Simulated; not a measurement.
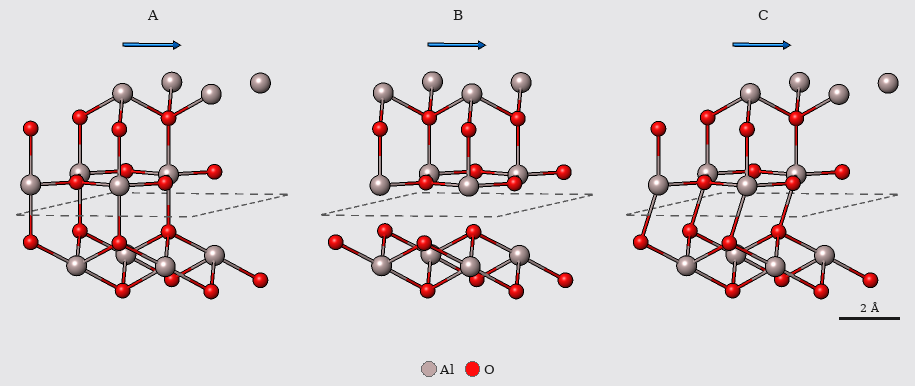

Crystalline Al2O3 (R3m): the crystal above a cut along the (0 0 −1) plane of the conventional cell (between a plane of O below and one of Al/O above, 1.94 Å apart) is slid rigidly by fractions of an in-plane lattice vector 3.00 Å long (a generalised stacking fault). One cut stands in each cell, which starts 17.3 Å high; nothing is relaxed, and the dashed outline marks the cut, the arrow on top the direction of slip. Style: ball-and-stick. Shown: the layers on both sides of the cut, from the side, nearly along the cut plane.

Computed with DFT r2SCAN, scalar-relativistic, plane waves, PAW. Settings: plane-wave cutoff 500 eV; k-point mesh 9 × 9 × 2; occupations gaussian; smearing width 0.05 eV; no spin polarisation. Energies (free energies at the smearing named) are counted from the relaxed crystal.

> Rank the frames from lowest to highest energy.

Lowest first: A (the slip 0.00, 0 mJ/m²), C (the slip 0.20, 1123 mJ/m²), B (the slip 0.50, 3699 mJ/m²). Over the whole scan: the curve starts and ends at zero, since a full lattice vector restores the crystal. Its highest computed point is 3699 mJ/m² at slip 0.50, which the unstable stacking-fault energy of this rigid path equals or slightly exceeds. No local minimum shows among the points, so there is no metastable fault on this line. The path is symmetric about half-way. Relaxation across the fault would lower the values.

Time and hardware: 6 of the runs behind this (r2SCAN single point; inputs of 15 atoms) needed 16 to 53 s of wall time each (median 39 s), on 2 threads of Intel Xeon Platinum 8259CL (Skylake/Cascade Lake). Launch command: `dft run input.yaml --threads 2 --pin off --max-ram 5120MiB --backend cpu --events-out ev --progress --plain --runs-dir out`. The hosts were shared with other jobs. The program was a development build.
